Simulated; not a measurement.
**Run report: CuMo₈Te₁₆, geometry relaxation (part 3 of 3)**

Continued. System: CuMo₈Te₁₆ (defect cell, 25 atoms in the cell). Method: DFT PBE, scalar-relativistic, plane waves, PAW, spin-polarised; cutoff 420 eV, 2×2×2 k-mesh, Gaussian smearing of 0.01 eV, collinear spins. The structure derives from a Materials Project entry. It belongs to a series of runs on one base structure; here: Cu interstitial, charge +0, atoms relaxed at the host's cell, started again with a moment of 3 μB.

Output, continued
```
  k-point 7 ↓: bands = ["-100.6397", "-58.1107", "-58.0090", "-58.0070", "-49.8174", "-49.8168", "-49.8155", "-49.8150", "-49.8135", "-49.8128", "-49.7930", "-49.7925", "-25.7863", "-25.7848", "-25.7783", "-25.7771", "-25.7740", "-25.7730", "-25.7713", "-25.7702", "-25.7652", "-25.7645", "-25.7585", "-25.7577", "-25.7493", "-25.7477", "-25.7394", "-25.7379", "-25.7346", "-25.7332", "-25.7327", "-25.7314", "-25.7263", "-25.7255", "-25.7234", "-25.7228", "-25.7181", "-25.7165", "-25.7039", "-25.7023",
      "-25.7020", "-25.7005", "-25.6679", "-25.6672", "-25.6659", "-25.6652", "-25.6497", "-25.6492", "-25.6454", "-25.6448", "-25.6430", "-25.6427", "-25.6424", "-25.6421", "-25.6373", "-25.6367", "-25.6331", "-25.6325", "-25.6229", "-25.6222", "-25.6206", "-25.6200", "-25.6176", "-25.6169", "-25.6142", "-25.6134", "-25.5918", "-25.5913", "-25.5900", "-25.5895", "-25.5891", "-25.5885", "-25.5885", "-25.5879", "-25.5858", "-25.5852", "-25.5848", "-25.5843", "-25.5823", "-25.5816",
      "-25.5736", "-25.5729", "-25.5705", "-25.5698", "-25.5553", "-25.5548", "-25.5533", "-25.5526", "-25.5514", "-25.5509", "-25.5380", "-25.5373", "-23.9475", "-23.9467", "-23.9321", "-23.9314", "-23.9291", "-23.9286", "-23.9271", "-23.9266", "-23.9070", "-23.9065", "-23.9026", "-23.9019", "-23.8995", "-23.8988", "-23.8908", "-23.8903", "-23.8835", "-23.8828", "-23.8777", "-23.8771", "-23.8537", "-23.8530", "-23.8339", "-23.8334", "-1.0795", "-0.9706", "-0.9458", "-0.9064",
      "-0.3348", "-0.3057", "-0.2532", "-0.2344", "0.0758", "0.1153", "0.1300", "0.1632", "0.4555", "0.4640", "0.4943", "0.4979", "5.7852", "6.1896", "6.2895", "6.3018", "6.3242", "6.4910", "6.5597", "6.6294", "6.6867", "6.7282", "6.7556", "6.7656", "7.3494", "7.3817", "7.4775", "7.4851", "7.5308", "7.6559", "7.6594", "7.6708", "7.7346", "7.7810", "7.9323", "7.9476", "7.9537", "7.9840", "8.0474", "8.0732",
      "8.1623", "8.2030", "8.2351", "8.2566", "8.7373", "8.8240", "8.9902", "9.0722", "9.1557", "9.1660", "9.2061", "9.2189", "9.2666", "9.3205", "9.3246", "9.3922", "9.5007", "9.6017", "9.6947", "9.7279", "9.8088", "9.8433", "9.8574", "9.9741", "10.0247", "10.0625", "10.1314", "10.1411", "10.2814", "10.4797", "10.4963", "10.5415", "10.5991", "11.6466", "12.1036", "12.1413", "12.2659", "12.2676", "12.2975", "12.3190",
      "12.3651", "12.5261", "12.5642", "12.5934", "12.6030", "12.7304", "12.7992", "12.8759", "12.9185", "12.9604", "12.9699", "12.9801", "12.9905", "13.0861", "13.1070", "13.1467", "13.1638", "14.0254", "14.2717", "14.2793", "14.2934", "14.3053", "14.4319", "14.4846", "14.5191", "15.5889", "15.5982", "16.1975", "16.2740", "16.5720", "16.7767", "16.9386", "17.0150", "17.0720"]
--- Relaxed structure (2 steps of the walk, 2 accepted, 0 SCFs on fresh bases) ---
  F+E_penalty+E_count = -157958.06999155 eV   max|allowed force component| = 5.567e-3 eV/Å
  atoms:
    - { symbol: Te, position: [0.16900847320000006, 0.8331832506000001, 0.6356957318] }
    - { symbol: Te, position: [0.16899756670000002, 0.33457902110000004, 0.6357201095] }
    - { symbol: Te, position: [0.6704554375000001, 0.8345831325000002, 0.6350998044] }
    - { symbol: Te, position: [0.6683952083000003, 0.33358598130000017, 0.6354775149000002] }
    - { symbol: Te, position: [0.3268542608000001, 0.16225541200000002, 0.1259018263] }
    - { symbol: Te, position: [0.33244257260000004, 0.6650137462, 0.1274014865] }
    - { symbol: Te, position: [0.8334288700000002, 0.16412653970000002, 0.1266157296] }
    - { symbol: Te, position: [0.8334107231000003, 0.6670015352000002, 0.1266746154] }
    - { symbol: Te, position: [0.3302843936000001, 0.16397615280000005, 0.3637105548] }
    - { symbol: Te, position: [0.33231552940000003, 0.6649377478, 0.36338141440000005] }
    - { symbol: Te, position: [0.8316724752000002, 0.16542464230000004, 0.3631253115] }
    - { symbol: Te, position: [0.8316885883000003, 0.6640209858000001, 0.3630949727] }
    - { symbol: Te, position: [0.16737182590000002, 0.8344368876000001, 0.8722038427000001] }
    - { symbol: Te, position: [0.16734708130000003, 0.3316120613, 0.8721792145000001] }
    - { symbol: Te, position: [0.6739070636000003, 0.8362833457000001, 0.8729662216000001] }
    - { symbol: Te, position: [0.6682974806000003, 0.3335399411000001, 0.8714155402] }
    - { symbol: Mo, position: [0.16556419890000004, 0.832290234, 0.2452172603] }
    - { symbol: Mo, position: [0.16544969380000005, 0.33084168810000003, 0.245210193] }
    - { symbol: Mo, position: [0.6662537124000002, 0.8320568267000001, 0.24510087880000003] }
    - { symbol: Mo, position: [0.6621586587000001, 0.3299020255, 0.2464580902] }
    - { symbol: Mo, position: [0.33439990220000004, 0.16650966240000004, 0.7537233602] }
    - { symbol: Mo, position: [0.33858655470000004, 0.6686880341, 0.7523293504] }
    - { symbol: Mo, position: [0.8352069674000002, 0.16623190010000005, 0.7536199007] }
    - { symbol: Mo, position: [0.8353051407000001, 0.6677422513, 0.7536190147] }
    - { symbol: Cu, position: [0.0007636133000000002, -0.0011387209000000003, -0.0005948368] }
--- Löwdin populations: 25 sites ---
  site symbol       q [e]    m [muB]
     0     Te     15.8799     0.0000
     1     Te     15.8799     0.0000
     2     Te     15.8785     0.0000
     3     Te     15.9021    -0.0000
     4     Te     15.9155     0.0000
     5     Te     15.9131    -0.0000
     6     Te     15.9158     0.0000
     7     Te     15.9158     0.0000
     8     Te     15.8785     0.0000
     9     Te     15.9021    -0.0000
    10     Te     15.8798     0.0000
    11     Te     15.8800     0.0000
    12     Te     15.9159     0.0000
    13     Te     15.9159     0.0000
    14     Te     15.9159     0.0000
    15     Te     15.9132    -0.0000
    16     Mo     14.0400     0.0000
    17     Mo     14.0400     0.0000
    18     Mo     14.0395     0.0000
    19     Mo     14.0285    -0.0000
    20     Mo     14.0395     0.0000
    21     Mo     14.0284    -0.0000
    22     Mo     14.0399     0.0000
    23     Mo     14.0400     0.0000
    24     Cu     18.6749    -0.0000
  spilling = 0.004205 (of n_electrons = 387.000000)
```

File populations.tsv
```
# site	symbol	l	j	q_up	q_dn
# orbitals = lowdin
# n_electrons = 387.000000
# spilling = 0.004205
0	Te	0_5S	-	0.905953	0.905953
0	Te	1_5P	-	2.035052	2.035052
0	Te	2_4D	-	4.998935	4.998935
1	Te	0_5S	-	0.905965	0.905965
1	Te	1_5P	-	2.035042	2.035041
1	Te	2_4D	-	4.998936	4.998936
2	Te	0_5S	-	0.905706	0.905706
2	Te	1_5P	-	2.034634	2.034634
2	Te	2_4D	-	4.998923	4.998923
3	Te	0_5S	-	0.907397	0.907397
3	Te	1_5P	-	2.044682	2.044684
3	Te	2_4D	-	4.998961	4.998961
4	Te	0_5S	-	0.900347	0.900347
4	Te	1_5P	-	2.058476	2.058476
4	Te	2_4D	-	4.998951	4.998951
5	Te	0_5S	-	0.906382	0.906382
5	Te	1_5P	-	2.051231	2.051233
5	Te	2_4D	-	4.998941	4.998941
6	Te	0_5S	-	0.901794	0.901794
6	Te	1_5P	-	2.057137	2.057137
6	Te	2_4D	-	4.998958	4.998958
7	Te	0_5S	-	0.901681	0.901681
7	Te	1_5P	-	2.057251	2.057251
7	Te	2_4D	-	4.998958	4.998958
8	Te	0_5S	-	0.905710	0.905710
8	Te	1_5P	-	2.034622	2.034621
8	Te	2_4D	-	4.998923	4.998923
9	Te	0_5S	-	0.907410	0.907410
9	Te	1_5P	-	2.044673	2.044675
9	Te	2_4D	-	4.998961	4.998961
10	Te	0_5S	-	0.905972	0.905972
10	Te	1_5P	-	2.035010	2.035009
10	Te	2_4D	-	4.998936	4.998936
11	Te	0_5S	-	0.905986	0.905986
11	Te	1_5P	-	2.035055	2.035055
11	Te	2_4D	-	4.998936	4.998936
12	Te	0_5S	-	0.901605	0.901605
12	Te	1_5P	-	2.057380	2.057380
12	Te	2_4D	-	4.998957	4.998957
13	Te	0_5S	-	0.901822	0.901822
13	Te	1_5P	-	2.057174	2.057174
13	Te	2_4D	-	4.998959	4.998959
14	Te	0_5S	-	0.900505	0.900505
14	Te	1_5P	-	2.058480	2.058479
14	Te	2_4D	-	4.998952	4.998953
15	Te	0_5S	-	0.906395	0.906395
15	Te	1_5P	-	2.051274	2.051276
15	Te	2_4D	-	4.998942	4.998942
16	Mo	0_4S	-	0.987712	0.987712
16	Mo	0_5S	-	0.276813	0.276813
16	Mo	1_4P	-	2.997732	2.997732
16	Mo	2_4D	-	2.757731	2.757723
17	Mo	0_4S	-	0.987713	0.987713
17	Mo	0_5S	-	0.276802	0.276802
17	Mo	1_4P	-	2.997732	2.997732
17	Mo	2_4D	-	2.757742	2.757734
18	Mo	0_4S	-	0.987728	0.987728
18	Mo	0_5S	-	0.277074	0.277073
18	Mo	1_4P	-	2.997734	2.997734
18	Mo	2_4D	-	2.757228	2.757219
19	Mo	0_4S	-	0.988061	0.988061
19	Mo	0_5S	-	0.273991	0.273992
19	Mo	1_4P	-	2.997405	2.997405
19	Mo	2_4D	-	2.754794	2.754822
20	Mo	0_4S	-	0.987728	0.987728
20	Mo	0_5S	-	0.277075	0.277075
20	Mo	1_4P	-	2.997735	2.997735
20	Mo	2_4D	-	2.757225	2.757216
21	Mo	0_4S	-	0.988065	0.988065
21	Mo	0_5S	-	0.273991	0.273992
21	Mo	1_4P	-	2.997406	2.997406
21	Mo	2_4D	-	2.754724	2.754752
22	Mo	0_4S	-	0.987714	0.987714
22	Mo	0_5S	-	0.276819	0.276819
22	Mo	1_4P	-	2.997732	2.997732
22	Mo	2_4D	-	2.757682	2.757674
23	Mo	0_4S	-	0.987713	0.987713
23	Mo	0_5S	-	0.276807	0.276807
23	Mo	1_4P	-	2.997732	2.997732
23	Mo	2_4D	-	2.757730	2.757722
24	Cu	0_3S	-	0.999075	0.999075
24	Cu	0_4S	-	0.421889	0.421890
24	Cu	1_3P	-	2.999478	2.999478
24	Cu	2_3D	-	4.917017	4.917017
```

Trajectory as extended XYZ (Å, eV, eV/Å), 2 frames, from step=1 to step=2
```
25
Lattice="-3.5567 -6.1603 0.0000 7.1133 0.0000 0.0000 0.0000 0.0000 15.3316" Properties=species:S:1:pos:R:3:forces:R:3 step=1 energy=-157958.06999
Te    5.3256   -1.0411    9.7462   -0.0021  -0.0028  -0.0023
Te    1.7789   -1.0411    9.7466   -0.0004  -0.0023  -0.0014
Te    3.5521   -4.1302    9.7371   -0.0002   0.0031  -0.0003
Te   -0.0044   -4.1175    9.7429   -0.0013  -0.0022  -0.0015
Te   -0.0083   -2.0135    1.9303    0.0000  -0.0033  -0.0024
Te    3.5481   -2.0480    1.9533    0.0017   0.0033  -0.0019
Te   -1.7967   -5.1342    1.9412   -0.0011   0.0023  -0.0018
Te    1.7804   -5.1341    1.9421    0.0016   0.0009  -0.0032
Te   -0.0083   -2.0347    5.5763   -0.0002  -0.0041   0.0015
Te    3.5480   -2.0472    5.5712    0.0020   0.0020   0.0001
Te   -1.7813   -5.1234    5.5673    0.0005   0.0013   0.0008
Te    1.7654   -5.1235    5.5668   -0.0019   0.0010   0.0007
Te    5.3403   -1.0311   13.3723    0.0013  -0.0010  -0.0013
Te    1.7637   -1.0309   13.3719   -0.0023  -0.0003   0.0012
Te    3.5519   -4.1515   13.3840    0.0011   0.0036  -0.0016
Te   -0.0043   -4.1169   13.3602   -0.0017  -0.0021   0.0010
Mo    5.3315   -1.0199    3.7596    0.0056   0.0055  -0.0033
Mo    1.7649   -1.0192    3.7595   -0.0045   0.0017  -0.0024
Mo    3.5491   -4.1043    3.7578   -0.0032  -0.0032   0.0010
Mo   -0.0084   -4.0791    3.7786    0.0007  -0.0056   0.0038
Mo   -0.0049   -2.0600   11.5558    0.0036  -0.0005   0.0008
Mo    3.5524   -2.0858   11.5344   -0.0029   0.0036   0.0040
Mo   -1.7881   -5.1451   11.5542   -0.0044  -0.0033   0.0053
Mo    1.7790   -5.1457   11.5542    0.0051   0.0005   0.0038
Cu   -0.0108   -0.0047   -0.0091    0.0030   0.0018  -0.0002
25
Lattice="-3.5567 -6.1603 0.0000 7.1133 0.0000 0.0000 0.0000 0.0000 15.3316" Properties=species:S:1:pos:R:3:forces:R:3 step=2 energy=-157958.06999
Te    5.3256   -1.0411    9.7462   -0.0021  -0.0027  -0.0023
Te    1.7789   -1.0411    9.7466   -0.0004  -0.0022  -0.0015
Te    3.5521   -4.1302    9.7371   -0.0002   0.0030  -0.0003
Te   -0.0044   -4.1175    9.7429   -0.0013  -0.0022  -0.0015
Te   -0.0083   -2.0135    1.9303    0.0000  -0.0033  -0.0024
Te    3.5481   -2.0480    1.9533    0.0017   0.0034  -0.0019
Te   -1.7967   -5.1342    1.9412   -0.0010   0.0023  -0.0018
Te    1.7804   -5.1341    1.9421    0.0016   0.0009  -0.0032
Te   -0.0083   -2.0347    5.5763   -0.0002  -0.0041   0.0015
Te    3.5480   -2.0472    5.5712    0.0020   0.0021   0.0001
Te   -1.7813   -5.1234    5.5673    0.0005   0.0013   0.0007
Te    1.7654   -5.1235    5.5668   -0.0019   0.0010   0.0007
Te    5.3403   -1.0311   13.3723    0.0013  -0.0009  -0.0014
Te    1.7637   -1.0309   13.3719   -0.0023  -0.0003   0.0011
Te    3.5519   -4.1515   13.3840    0.0011   0.0036  -0.0017
Te   -0.0043   -4.1169   13.3602   -0.0017  -0.0021   0.0009
Mo    5.3315   -1.0199    3.7596    0.0055   0.0055  -0.0032
Mo    1.7649   -1.0192    3.7595   -0.0045   0.0017  -0.0024
Mo    3.5491   -4.1043    3.7578   -0.0032  -0.0032   0.0011
Mo   -0.0084   -4.0791    3.7786    0.0007  -0.0056   0.0038
Mo   -0.0049   -2.0600   11.5558    0.0036  -0.0005   0.0007
Mo    3.5524   -2.0858   11.5344   -0.0029   0.0036   0.0040
Mo   -1.7881   -5.1451   11.5542   -0.0044  -0.0033   0.0052
Mo    1.7790   -5.1457   11.5542    0.0051   0.0004   0.0037
Cu   -0.0108   -0.0047   -0.0091    0.0030   0.0018  -0.0002
```

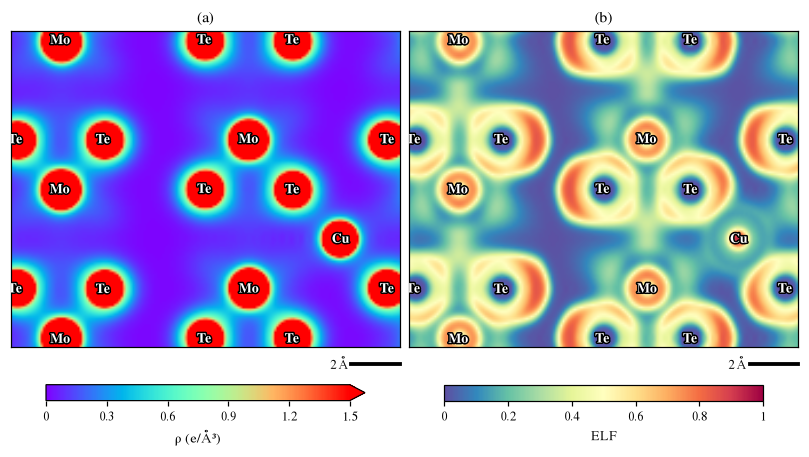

**Figure 1.** (a) valence electron density; (b) ELF on the (110) plane of the calculation cell. Te–Mo (2.73 Å): ρ is about 0.45 e/Å³ halfway; the ELF is about 0.55 at the midpoint. Cu–Te (2.82 Å): the density is about 0.28 e/Å³ at the midpoint; the ELF is about 0.45 at the midpoint. Te–Mo (2.74 Å): ρ at the midpoint is about 0.44 e/Å³; the ELF is about 0.55 at the midpoint. Away from the nuclei the density in this plane falls to 0.007 e/Å³ at its lowest. The strong features right at Mo and Cu lie inside the PAW spheres (semicore, d or f shells) and say nothing about bonding. The fields are those of the smooth PAW valence density.

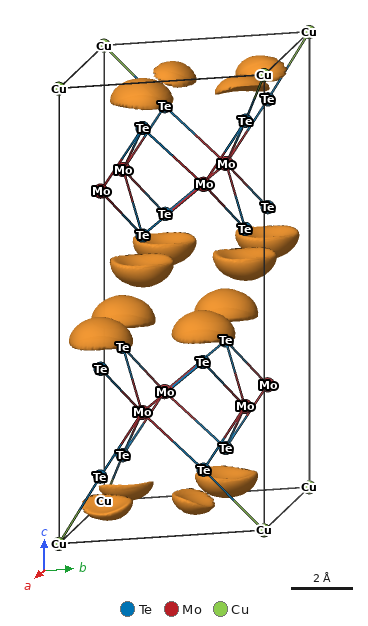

**Figure 2.** Isosurface of the electron localisation function at 0.7 (orange), seen slightly off an axis. Only the valence region is drawn (cores and ρ < 0.01 e/Å³ removed). Sticks mark near contacts. The outline is the calculation cell. Profiles from the grid: Te–Mo (2.72 Å): the ELF is about 0.55 at the midpoint. Cu–Te (2.79 Å): the ELF is about 0.45 at the midpoint.

Time and hardware: the PBE relaxation behind this (25 atoms in its input) took 82 s (wall time) on 4 threads of Intel Xeon 6975P-C (Granite Rapids), with a peak memory of 4.1 GiB. Launch command: `dft run input.yaml --threads 4 --pin off --max-ram 10240MiB --backend cpu --events-out ev --progress --plain --runs-dir out`. The machine was shared with other jobs. The program was a development build.
